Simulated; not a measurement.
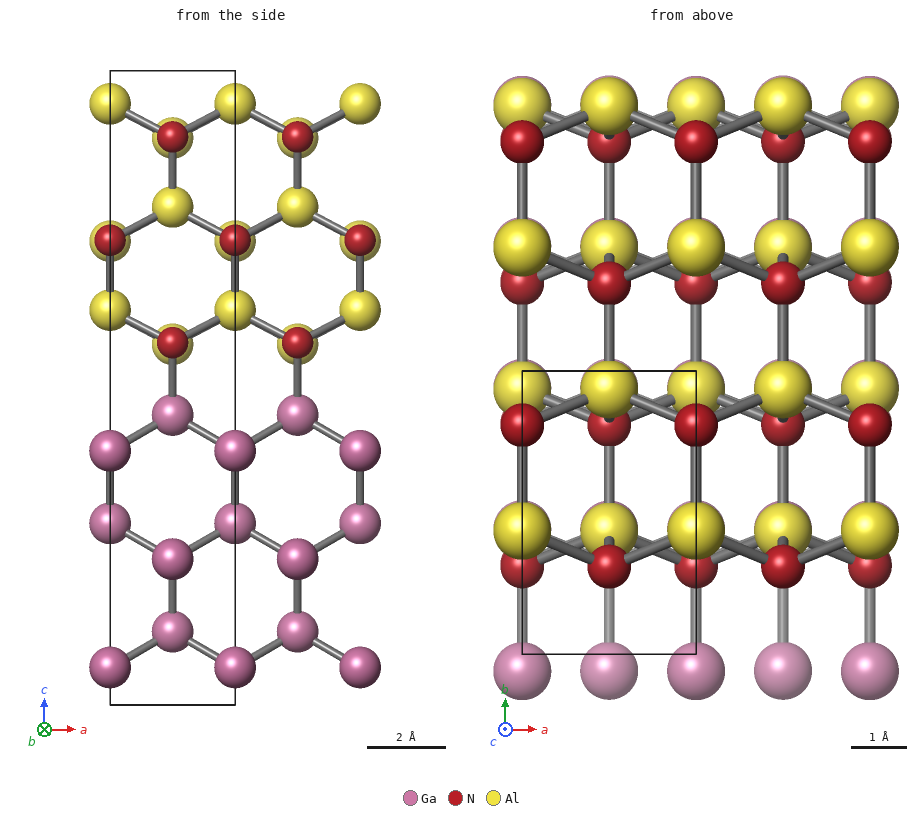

A ball-and-stick picture of a periodic stack of two materials, seen from the side and from above; the box is the simulation cell in a reduced setting, and 2×2 cells are drawn in the plane (a layer on the cell's face shows at both ends).

> Which materials form the stack, and in what orientation?

GaN (1 0 0) (P6_3mc, 12 atoms) and AlN (1 0 0) (P6_3mc, 12 atoms).

> Give the in-plane cell and the period of the stack.

The in-plane vectors are 3.22 and 5.24 Å long, those of GaN, to which AlN is strained; the stack repeats after 16.3 Å.

The atoms and the stacking vector were relaxed with DFT PBE, scalar-relativistic, plane waves, PAW, the in-plane cell held. The two parents, named as they started, are listed structures, not always the stable forms, and thin layers can change their stacking on relaxation.

The PBE cell relaxation behind this (24 atoms in its input) took 15 min (wall time) on 4 threads of Arm Neoverse V1, with a peak memory of 1.4 GiB. The host was shared, so the time is rough. The program was a development build.
